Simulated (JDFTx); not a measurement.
# Geometry relaxation of Li₃Sb (part 2 of 2)

Li₃Sb (Fm-3m, 4 atoms in the cell); Kohn-Sham DFT of a periodic cell, PBEsol, PseudoDojo-SR-PBEsol-0.4.1-standard, no spin polarisation (JDFTx 1.7.0 (patched build)); cutoff 1088.45 eV, 7×7×7 k-mesh, fermi-dirac of 0.05 eV. The structure derives from a Materials Project entry.

Log, continued
```
Setting wave functions to eigenvectors of Hamiltonian
# Lattice vectors:
R =
[            0      6.12901      6.12901  ]
[      6.12901            0      6.12901  ]
[      6.12901      6.12901            0  ]
unit cell volume = 460.47

# Strain tensor in Cartesian coordinates:
[  -0.00890064            0            0  ]
[            0  -0.00890064            0  ]
[            0            0  -0.00890064  ]

# Stress tensor in Cartesian coordinates [Eh/a0^3]:
[ -5.24466e-07            0            0  ]
[            0 -5.24466e-07            0  ]
[            0            0 -5.24466e-07  ]

# Ionic positions in lattice coordinates:
ion Sb   0.000000000000000  -0.000000000000000  -0.000000000000000 1
ion Li   0.250000000000000   0.250000000000000   0.250000000000000 1
ion Li   0.750000000000000   0.750000000000000   0.750000000000000 1
ion Li   0.500000000000000   0.500000000000000   0.500000000000000 1

# Forces in Cartesian coordinates:
force Sb  -0.000000000000000   0.000000000000000   0.000000000000000 1
force Li  -0.000000000000000  -0.000000000000000   0.000000000000000 1
force Li  -0.000000000000000   0.000000000000000  -0.000000000000000 1
force Li   0.000000000000000  -0.000000000000000   0.000000000000000 1

# Energy components:
   Eewald =      -58.9937736710909633
       EH =       29.8978961545806889
     Eloc =      -91.8498055907284368
      Enl =      -32.6272117509383435
      Exc =      -27.4798931158985340
 Exc_core =       10.4447323073046121
       KE =       68.7104180186108806
-------------------------------------
     Etot =     -101.8976376481600994
       TS =        0.0000003444080261
-------------------------------------
        F =     -101.8976379925681215

LatticeMinimize: Iter:   2  F: -101.897637992568121  |grad|_K:  5.369e-05  alpha:  1.000e+00  linmin:  1.000e+00

#--- Lowdin population analysis ---
# oxidation-state Sb -1.406
# oxidation-state Li +0.559 +0.559 +0.570

-------- Electronic minimization -----------
Will mix electronic density at each iteration.
	FillingsUpdate:  mu: +0.230323189  nElectrons: 24.000000
	FillingsUpdate:  mu: +0.230178771  nElectrons: 24.000000
SCF: Cycle:  0   F: -101.897638032662300   dF: -7.414e-07   |Residual|: 5.125e-05   |deigs|: 1.105e-06
	FillingsUpdate:  mu: +0.230174781  nElectrons: 24.000000
SCF: Cycle:  1   F: -101.897638042256773   dF: -9.594e-09   |Residual|: 2.476e-05   |deigs|: 1.477e-05
	FillingsUpdate:  mu: +0.230171189  nElectrons: 24.000000
SCF: Cycle:  2   F: -101.897638044702148   dF: -2.445e-09   |Residual|: 4.900e-06   |deigs|: 1.420e-05
	FillingsUpdate:  mu: +0.230171657  nElectrons: 24.000000
SCF: Cycle:  3   F: -101.897638044813547   dF: -1.114e-10   |Residual|: 2.063e-06   |deigs|: 1.825e-06
	FillingsUpdate:  mu: +0.230171482  nElectrons: 24.000000
SCF: Cycle:  4   F: -101.897638044826692   dF: -1.315e-11   |Residual|: 1.453e-06   |deigs|: 7.916e-07
SCF: Converged (|Delta E|<1.000000e-09 for 2 iters).

Setting wave functions to eigenvectors of Hamiltonian
# Lattice vectors:
R =
[            0      6.12991      6.12991  ]
[      6.12991            0      6.12991  ]
[      6.12991      6.12991            0  ]
unit cell volume = 460.671

# Strain tensor in Cartesian coordinates:
[  -0.00875641            0            0  ]
[            0  -0.00875641            0  ]
[            0            0  -0.00875641  ]

# Stress tensor in Cartesian coordinates [Eh/a0^3]:
[  3.63446e-08            0            0  ]
[            0  3.63446e-08            0  ]
[            0            0  3.63446e-08  ]

# Ionic positions in lattice coordinates:
ion Sb   0.000000000000000  -0.000000000000000  -0.000000000000000 1
ion Li   0.250000000000000   0.250000000000000   0.250000000000000 1
ion Li   0.750000000000000   0.750000000000000   0.750000000000000 1
ion Li   0.500000000000000   0.500000000000000   0.500000000000000 1

# Forces in Cartesian coordinates:
force Sb   0.000000000000000  -0.000000000000000  -0.000000000000000 1
force Li   0.000000000000000  -0.000000000000000   0.000000000000000 1
force Li  -0.000000000000000   0.000000000000000   0.000000000000000 1
force Li  -0.000000000000000   0.000000000000000   0.000000000000000 1

# Energy components:
   Eewald =      -58.9851896913711613
       EH =       29.9032154773410248
     Eloc =      -91.8634801085096626
      Enl =      -32.6272758470330899
      Exc =      -27.4796841512969046
 Exc_core =       10.4447323109380665
       KE =       68.7100443101913783
-------------------------------------
     Etot =     -101.8976376997403435
       TS =        0.0000003450863453
-------------------------------------
        F =     -101.8976380448266923

LatticeMinimize: Iter:   3  F: -101.897638044826692  |grad|_K:  3.722e-06  alpha:  1.000e+00  linmin:  1.000e+00

#--- Lowdin population analysis ---
# oxidation-state Sb -1.406
# oxidation-state Li +0.559 +0.559 +0.570

-------- Electronic minimization -----------
Will mix electronic density at each iteration.
	FillingsUpdate:  mu: +0.230171482  nElectrons: 24.000000
	FillingsUpdate:  mu: +0.230180786  nElectrons: 24.000000
SCF: Cycle:  0   F: -101.897638042247308   dF: -5.296e-10   |Residual|: 5.412e-07   |deigs|: 3.864e-08
	FillingsUpdate:  mu: +0.230180805  nElectrons: 24.000000
SCF: Cycle:  1   F: -101.897638044591403   dF: -2.344e-09   |Residual|: 1.864e-06   |deigs|: 8.954e-08
	FillingsUpdate:  mu: +0.230180797  nElectrons: 24.000000
SCF: Cycle:  2   F: -101.897638044591218   dF: +1.847e-13   |Residual|: 1.940e-06   |deigs|: 4.499e-08
	FillingsUpdate:  mu: +0.230180853  nElectrons: 24.000000
SCF: Cycle:  3   F: -101.897638044594018   dF: -2.800e-12   |Residual|: 1.565e-06   |deigs|: 2.346e-07
	FillingsUpdate:  mu: +0.230181015  nElectrons: 24.000000
SCF: Cycle:  4   F: -101.897638044600072   dF: -6.054e-12   |Residual|: 4.568e-07   |deigs|: 6.141e-07
SCF: Converged (|Delta E|<1.000000e-09 for 2 iters).

Setting wave functions to eigenvectors of Hamiltonian
LatticeMinimize: 	Wolfe criterion not satisfied: alpha: 1  (E-E0)/|gdotd0|: 0.499746  gdotd/gdotd0: -0.664679 (taking cubic step)

-------- Electronic minimization -----------
Will mix electronic density at each iteration.
	FillingsUpdate:  mu: +0.230181015  nElectrons: 24.000000
	FillingsUpdate:  mu: +0.230174011  nElectrons: 24.000000
SCF: Cycle:  0   F: -101.897638043034220   dF: -4.668e-11   |Residual|: 1.174e-06   |deigs|: 3.387e-08
	FillingsUpdate:  mu: +0.230173927  nElectrons: 24.000000
SCF: Cycle:  1   F: -101.897638044802250   dF: -1.768e-09   |Residual|: 2.542e-06   |deigs|: 2.737e-07
	FillingsUpdate:  mu: +0.230174004  nElectrons: 24.000000
SCF: Cycle:  2   F: -101.897638044794235   dF: +8.015e-12   |Residual|: 3.131e-06   |deigs|: 3.277e-07
	FillingsUpdate:  mu: +0.230173622  nElectrons: 24.000000
SCF: Cycle:  3   F: -101.897638044820013   dF: -2.578e-11   |Residual|: 4.841e-07   |deigs|: 1.540e-06
	FillingsUpdate:  mu: +0.230173617  nElectrons: 24.000000
SCF: Cycle:  4   F: -101.897638044820781   dF: -7.674e-13   |Residual|: 3.663e-07   |deigs|: 5.653e-08
SCF: Converged (|Delta E|<1.000000e-09 for 2 iters).

Setting wave functions to eigenvectors of Hamiltonian
LatticeMinimize: 	Wolfe criterion not satisfied: alpha: 0.206521  (E-E0)/|gdotd0|: 0.0130366  gdotd/gdotd0: -0.465337 (taking cubic step)

-------- Electronic minimization -----------
Will mix electronic density at each iteration.
	FillingsUpdate:  mu: +0.230173617  nElectrons: 24.000000
	FillingsUpdate:  mu: +0.230172373  nElectrons: 24.000000
SCF: Cycle:  0   F: -101.897638044783832   dF: -1.407e-12   |Residual|: 7.583e-08   |deigs|: 1.474e-08
	FillingsUpdate:  mu: +0.230172377  nElectrons: 24.000000
SCF: Cycle:  1   F: -101.897638044829776   dF: -4.594e-11   |Residual|: 2.742e-07   |deigs|: 4.499e-08
SCF: Converged (|Delta E|<1.000000e-09 for 2 iters).

Setting wave functions to eigenvectors of Hamiltonian
# Lattice vectors:
R =
[            0       6.1299       6.1299  ]
[       6.1299            0       6.1299  ]
[       6.1299       6.1299            0  ]
unit cell volume = 460.671

# Strain tensor in Cartesian coordinates:
[  -0.00875709            0            0  ]
[            0  -0.00875709            0  ]
[            0            0  -0.00875709  ]

# Stress tensor in Cartesian coordinates [Eh/a0^3]:
[ -6.35612e-09            0            0  ]
[            0 -6.35612e-09            0  ]
[            0            0 -6.35612e-09  ]

# Ionic positions in lattice coordinates:
ion Sb   0.000000000000000  -0.000000000000000  -0.000000000000000 1
ion Li   0.250000000000000   0.250000000000000   0.250000000000000 1
ion Li   0.750000000000000   0.750000000000000   0.750000000000000 1
ion Li   0.500000000000000   0.500000000000000   0.500000000000000 1

# Forces in Cartesian coordinates:
force Sb   0.000000000000000  -0.000000000000000   0.000000000000000 1
force Li  -0.000000000000000  -0.000000000000000   0.000000000000000 1
force Li  -0.000000000000000   0.000000000000000  -0.000000000000000 1
force Li   0.000000000000000  -0.000000000000000   0.000000000000000 1

# Energy components:
   Eewald =      -58.9852301460988642
       EH =       29.9031759184900174
     Eloc =      -91.8633968349613212
      Enl =      -32.6272787324495539
      Exc =      -27.4796835588951787
 Exc_core =       10.4447323109200241
       KE =       68.7100433432817681
-------------------------------------
     Etot =     -101.8976376997131013
       TS =        0.0000003451166806
-------------------------------------
        F =     -101.8976380448297760

LatticeMinimize: Iter:   4  F: -101.897638044829776  |grad|_K:  6.509e-07  alpha:  7.596e-02  linmin:  1.000e+00
LatticeMinimize: Converged (|Delta F|<1.000000e-06 for 2 iters).

#--- Lowdin population analysis ---
# oxidation-state Sb -1.406
# oxidation-state Li +0.559 +0.559 +0.570

Dumping 'run.eigStats' ...
	eMin: -1.483764 at state 0 ( [ +0.000000 +0.000000 +0.000000 ] spin 0 )
	HOMO: +0.215286 at state 0 ( [ +0.000000 +0.000000 +0.000000 ] spin 0 )
	mu  : +0.230172
	LUMO: +0.245220 at state 14 ( [ +0.000000 +0.428571 +0.428571 ] spin 0 )
	eMax: +0.557940 at state 14 ( [ +0.000000 +0.428571 +0.428571 ] spin 0 )
	HOMO-LUMO gap: +0.029934
	Optical gap  : +0.089148 at state 0 ( [ +0.000000 +0.000000 +0.000000 ] spin 0 )
Done!
```

Trajectory as extended XYZ (Å, eV, eV/Å), 5 frames, from step=0 to step=4
```
4
Lattice="0.0000 3.2725 3.2725 3.2725 0.0000 3.2725 3.2725 3.2725 0.0000" Properties=species:S:1:pos:R:3:forces:R:3 step=0 energy=-2772.77094
Sb    0.0000    0.0000    0.0000    0.0000   0.0000   0.0000
Li    1.6362    1.6362    1.6362    0.0000   0.0000   0.0000
Li    4.9087    4.9087    4.9087    0.0000   0.0000   0.0000
Li    3.2725    3.2725    3.2725    0.0000   0.0000   0.0000
4
Lattice="0.0000 3.2672 3.2672 3.2672 0.0000 3.2672 3.2672 3.2672 0.0000" Properties=species:S:1:pos:R:3:forces:R:3 step=1 energy=-2772.77261
Sb    0.0000    0.0000    0.0000    0.0000   0.0000   0.0000
Li    1.6336    1.6336    1.6336    0.0000   0.0000   0.0000
Li    4.9008    4.9008    4.9008    0.0000   0.0000   0.0000
Li    3.2672    3.2672    3.2672    0.0000   0.0000   0.0000
4
Lattice="0.0000 3.2433 3.2433 3.2433 0.0000 3.2433 3.2433 3.2433 0.0000" Properties=species:S:1:pos:R:3:forces:R:3 step=2 energy=-2772.77598
Sb    0.0000    0.0000    0.0000    0.0000   0.0000   0.0000
Li    1.6217    1.6217    1.6217    0.0000   0.0000   0.0000
Li    4.8650    4.8650    4.8650    0.0000   0.0000   0.0000
Li    3.2433    3.2433    3.2433    0.0000   0.0000   0.0000
4
Lattice="0.0000 3.2438 3.2438 3.2438 0.0000 3.2438 3.2438 3.2438 0.0000" Properties=species:S:1:pos:R:3:forces:R:3 step=3 energy=-2772.77599
Sb    0.0000    0.0000    0.0000    0.0000   0.0000   0.0000
Li    1.6219    1.6219    1.6219    0.0000   0.0000   0.0000
Li    4.8657    4.8657    4.8657    0.0000   0.0000   0.0000
Li    3.2438    3.2438    3.2438    0.0000   0.0000   0.0000
4
Lattice="0.0000 3.2438 3.2438 3.2438 0.0000 3.2438 3.2438 3.2438 0.0000" Properties=species:S:1:pos:R:3:forces:R:3 step=4 energy=-2772.77599
Sb    0.0000    0.0000    0.0000    0.0000   0.0000   0.0000
Li    1.6219    1.6219    1.6219    0.0000   0.0000   0.0000
Li    4.8657    4.8657    4.8657    0.0000   0.0000   0.0000
Li    3.2438    3.2438    3.2438    0.0000   0.0000   0.0000
```

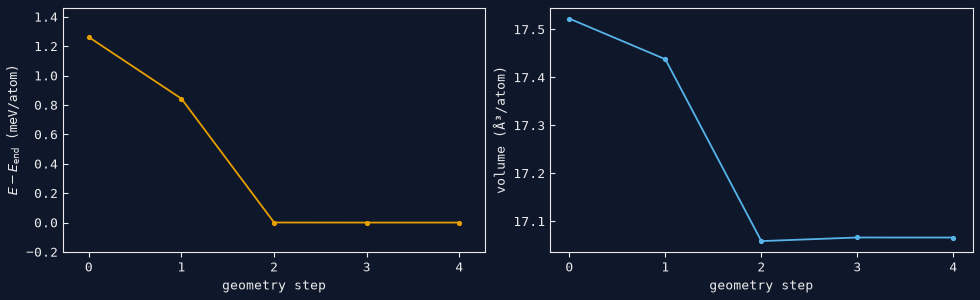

Fig. 1: Progress of the relaxation, step by step (steps are counted from 0).

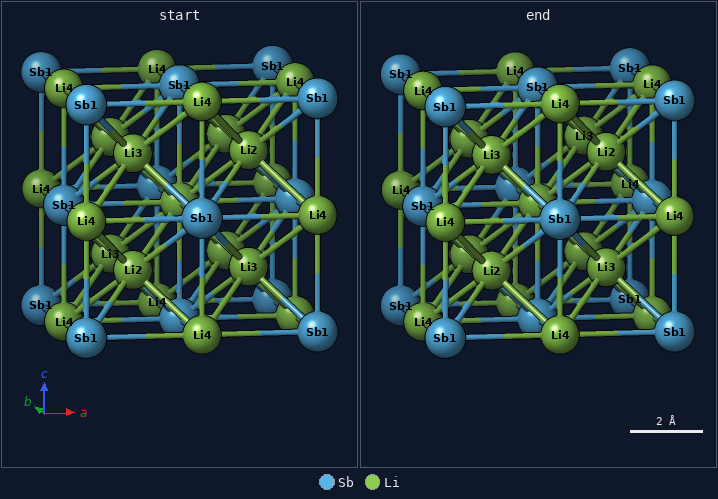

Fig. 2: Before (left) and after (right) the relaxation, at one scale (ball-and-stick view of the cell 4 times as large as that of the calculation, set on its symmetry axes, seen slightly off an axis). The atoms keep their places relative to the cell (all moves are under 0.005 Å). Cell: a = b = c 6.545 → 6.488 Å (−0.9 %). Volume −2.6 %. Among the contacts that change: Sb1–Li4 3.272 → 3.244 Å, Sb1–Li2 2.834 → 2.809 Å, Li2–Li4 2.834 → 2.809 Å. The space group stays Fm-3m (No. 225). The energy falls by 1.3 meV per atom in 4 geometry steps. All forces vanish by symmetry, so only the cell relaxes. (Atoms are counted from 1 in the order of the input.)

This output came from the following input.

Input file
```
lattice \
    0.0000000000     3.2724613356     3.2724613356 \
    3.2724613356     0.0000000000     3.2724613356 \
    3.2724613356     3.2724613356     0.0000000000
latt-scale 1.889726124626 1.889726124626 1.889726124626
coords-type Lattice
ion Sb     0.0000000000     0.0000000000     0.0000000000 1
ion Li     0.2500000000     0.2500000000     0.2500000000 1
ion Li     0.7500000000     0.7500000000     0.7500000000 1
ion Li     0.5000000000     0.5000000000     0.5000000000 1

ion-species pseudo/Sb.upf
ion-species pseudo/Li.upf
elec-cutoff 40 320
elec-ex-corr gga-PBEsol
kpoint-folding 7 7 7
elec-smearing Fermi 0.0018374661
elec-n-bands 18
electronic-SCF nIterations 100 energyDiffThreshold 1e-09
electronic-minimize nIterations 30 energyDiffThreshold 1e-7
forces-output-coords Cartesian
lattice-minimize nIterations 40 energyDiffThreshold 1e-6

dump-name run.$VAR
dump End Ecomponents EigStats BandEigs Kpoints Forces Stress
```

Command:
```bash
jdftx -c 2 -i Li3Sb.in -o Li3Sb.out
```

Key numbers

```tsv
quantity	value
outcome	converged
space group (tolerance 0.01 Å)	Fm-3m (225)
electrons treated	24
free energy	−2772.7760 eV
gap on the k-point mesh	0.81 eV
pressure	0.00 GPa
final volume	68.26 Å³
largest force (length of the vector) at the end	under 0.001 eV/Å
final cell	a = 4.587 Å, b = 4.587 Å, c = 4.587 Å, α = 60.00°, β = 60.00°, γ = 60.00°
hardware	2 threads of Arm Neoverse V2, 24 GiB of memory available, shared host
```
